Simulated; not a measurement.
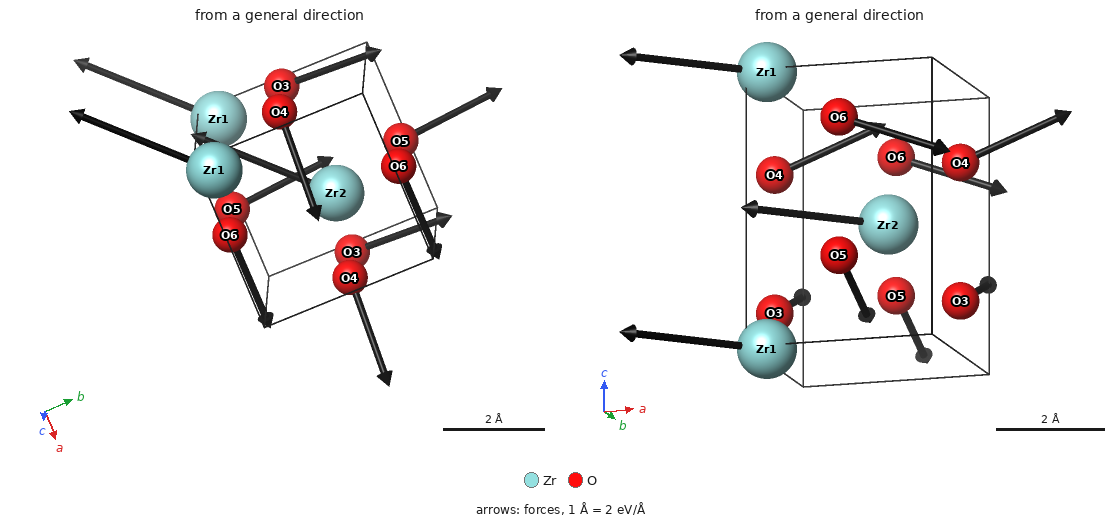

Spheres-only representation of a periodic structure, projected from two general directions. The lines enclose the simulation cell; boundary atoms appear with their images. The arrows are the computed forces on the atoms.

System: ZrO2. Theory: DFT PBE, scalar-relativistic, plane waves, PAW. Numerical settings: E_cut = 420 eV, k-points on a 6×6×4 grid, Gaussian smearing of 0.05 eV, no spin polarisation.

Question: Are the atoms in equilibrium?

Answer: No. The atoms still feel forces of up to about 5.2 eV/Å, far above a usual threshold of 0.01 to 0.03 eV/Å.

Question: Which atom has the biggest force on it?

Answer: Zr1 and Zr2, about 5.2 eV/Å.

Question: Mean force by element?

Answer: Mean magnitudes: about Zr 5.2 eV/Å, O 4 eV/Å.

The cell started as a structure as deposited in the Crystallography Open Database. The cell was then strained or its atoms displaced on purpose. It went into a calculation with the program.

The PBE single point behind this (6 atoms in its input) took 9.4 s of wall time on one thread of Arm Neoverse V1, with a peak memory of 0.33 GiB. The host was shared with other jobs. The program was a development build.
